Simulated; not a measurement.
## A series of single points on Al2Cu

System: Al2Cu (I4/mmm, 3 atoms in the cell).
Method: Kohn-Sham DFT of a periodic cell, PBEsol, built-in PAW, no spin polarisation.

The 6 runs differ only in the geometry, by an even scaling of the cell at fixed fractional positions. The structure derives from a Materials Project entry.

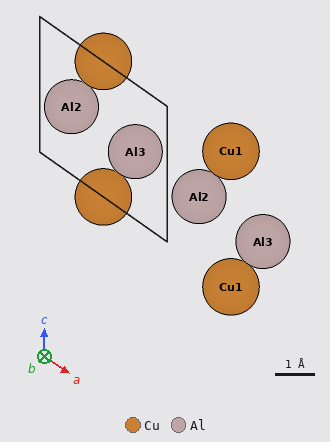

Figure 1. The structure of run 4 (spheres-only view of the cell of the calculation, repeated 2 × 1 × 1, along the b axis; atoms are numbered from 1 in the order of the input).

**Input of run 4**
```yaml
crystal:
  lattice:
    - [-2.0303375, 2.0303375, 2.851094]
    - [2.0303375, -2.0303375, 2.851094]
    - [2.0303375, 2.0303375, -2.851094]
  atoms:
    - { symbol: Cu, position: [0.5, 0.5, 0.0] }
    - { symbol: Al, position: [0.25, 0.75, 0.5] }
    - { symbol: Al, position: [0.75, 0.25, 0.5] }
hamiltonian:
  xc: pbesol
  pseudopotentials: { kind: paw }
kpoints:
  mp_grid: { grid: [9, 9, 9] }
scf:
  occupations: { method: fermi_dirac, width: 0.05 }
output:
  forces: true
  stress: true
  eigenvalues: true
```

Command:
```bash
dft run input.yaml --threads 2 --pin off --max-ram 5632MiB --backend cpu --events-out ev --progress --plain --runs-dir out
```

Run 5 differs from it as follows:
```diff
-    - [-2.0303375, 2.0303375, 2.851094]
-    - [2.0303375, -2.0303375, 2.851094]
-    - [2.0303375, 2.0303375, -2.851094]
+    - [-2.0437838356, 2.0437838356, 2.8699759675]
+    - [2.0437838356, -2.0437838356, 2.8699759675]
+    - [2.0437838356, 2.0437838356, -2.8699759675]
```

**Results, with one run withheld**

```tsv
run	volume per atom (Å³)	free energy per atom, from the lowest run given (meV)	pressure (GPa)
1	14.730	19.90	7.27
2	15.044	8.39	4.55
3	15.357	1.92	2.10
4	15.671	0.00	−0.09
5	15.984	?	?
6	16.297	7.92	−3.82
```

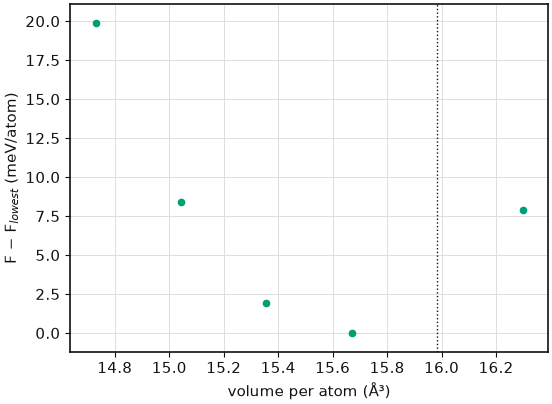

Figure 2. Free energy per atom of the runs given; the dotted line marks run 5.

Fit the runs given and predict run 5.

A cubic polynomial in V^(−2/3) (the Birch–Murnaghan form), fitted to the 5 runs given, misses them by at most 0.01 meV per atom. With x = V^(−2/3) − 0.16152 Å⁻², it reads F = 1.3529 + 1567.2 x + 4.5143e+05 x² + 4.0679e+05 x³ (meV per atom). At run 5 it gives 2.13 meV per atom, and the run itself gives 2.14. The slope of the fit gives a pressure −dF/dV of −2.06 GPa there, and the run prints −2.06 GPa. The fit has its minimum at 15.657 Å³ per atom, where V d²F/dV² gives 104 GPa. Cell shape and fractional positions are held, so this is the stiffness under even scaling; the relaxed bulk modulus wasn't computed.

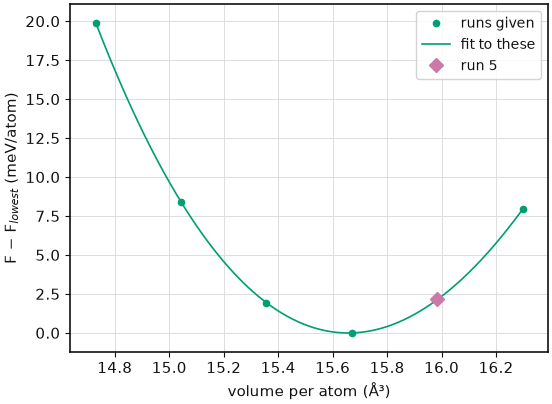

Figure 3. The fit and the withheld run.

**Output, shortened to warnings, some set-up lines, iterations and results (run 5)**
```
Basis set: ecut = 420 eV, 941 PW (Γ), exchange–correlation on 60×60×60 points (8 copies of the dense FFT grid, shifted against one another)
Symmetry: 16 space group operations
k-points: 75 of 729
Initial density: superposition of atomic densities (neutral atoms: chi_scale 0, normalization atom), corrected by the library's trained network
[...]
SCF iter   1: F=—  HF=-7638.404736 eV  |F-HF|=—  |Δ(HF+E_count)|=         —  Δρ=8.09e-3  dr2=1.73e-2  ethr=1.77e-3  ⟨swp⟩=5.4  Hψ=6498  notcnv=0
SCF iter   2: F=—  HF=-7638.401641 eV  |F-HF|=—  |Δ(HF+E_count)|=   3.10e-3  Δρ=1.21e-3  dr2=7.96e-4  ethr=6.94e-5  ⟨swp⟩=2.0  Hψ=2735  notcnv=0  defer=7
SCF iter   3: F=—  HF=-7638.401596 eV  |F-HF|=—  |Δ(HF+E_count)|=   4.50e-5  Δρ=1.03e-3  dr2=5.30e-4  ethr=3.18e-6  ⟨swp⟩=2.1  Hψ=1647  notcnv=0  defer=7
SCF iter   4: F=—  HF=-7638.401664 eV  |F-HF|=—  |Δ(HF+E_count)|=   6.81e-5  Δρ=3.74e-4  dr2=1.01e-4  ethr=2.12e-6  ⟨swp⟩=1.0  Hψ=1267  notcnv=0  defer=7
SCF iter   5: F=—  HF=-7638.401680 eV  |F-HF|=—  |Δ(HF+E_count)|=   1.60e-5  Δρ=6.53e-5  dr2=3.62e-6  ethr=4.03e-7  ⟨swp⟩=1.4  Hψ=1363  notcnv=0  defer=7
SCF iter   6: F=—  HF=-7638.401664 eV  |F-HF|=—  |Δ(HF+E_count)|=   1.66e-5  Δρ=3.03e-5  dr2=5.40e-7  ethr=1.45e-8  ⟨swp⟩=2.7  Hψ=1915  notcnv=0  defer=7
SCF iter   7: F=-7638.401664 eV  HF=-7638.401664 eV  |F-HF|=1.78e-8  |Δ(HF+E_count)|=   1.36e-7  Δρ=3.81e-6  dr2=8.72e-9  ethr=4.00e-10  ⟨swp⟩=4.4  Hψ=4284  notcnv=0
SCF 1 converged in 7 iterations: F = -7638.401664 eV  dr2 = 8.72e-9
SCF converged after 7 iterations
Free energy (F): -7638.401664 eV
Harris-Foulkes:  -7638.401664 eV  (|F-HF|=1.78e-8)
Internal energy: -7638.388641 eV  (E = F + TS)
E sigma→0 (E₀):  -7638.395152 eV
Entropy (-TS):   -0.013023 eV (-4.341 meV/atom)
Fermi energy:    9.083599 eV
--- Per-component energies (eV) ---
  E_band       = -495.992226
  E_kinetic    = 345.986733
  E_local      = -5910.595243  (includes V_loc(G=0)·N_el)
  E_nonlocal   = 403.799272
  E_hartree    = 2642.213201
  E_xc         = -168.846111
  E_vxc        = -175.114997  (∫ρ·V_xc dr)
  E_paw        = -2529.070374  (= ΣΔE_a)
  E_vpaw       = -444.500784  (= ΣTr[D̂ρ^β])
  E_aug_tail   = 0.000233  (compensation charges beyond the density's cutoff)
  E_ewald      = -2422.120833
  E_core_change = 0.244480  (= ΣΔE_core)
  E_smearing   = -0.013023  (= −TS)
  E_closure    = -0.000000  (closes the sum)
  Σ components = -7638.401664   (vs F -7638.401664, Δ=0.00e0)
--- Forces (eV/Å), atoms counted from 1 ---
  atom   1  Cu    -0.00000000    -0.00000000     0.00000000
  atom   2  Al     0.00000000     0.00000000     0.00000000
  atom   3  Al     0.00000000     0.00000000     0.00000000
  max |Σ_I F_I| component: 2.43e-17 eV/Å
--- Stress (GPa, compression-positive) ---
       -2.115148       0.000000       0.000000
        0.000000      -2.115148       0.000000
        0.000000       0.000000      -1.949450
  P = ⅓ Tr σ = -2.0599 GPa (-20.599 kbar)
```
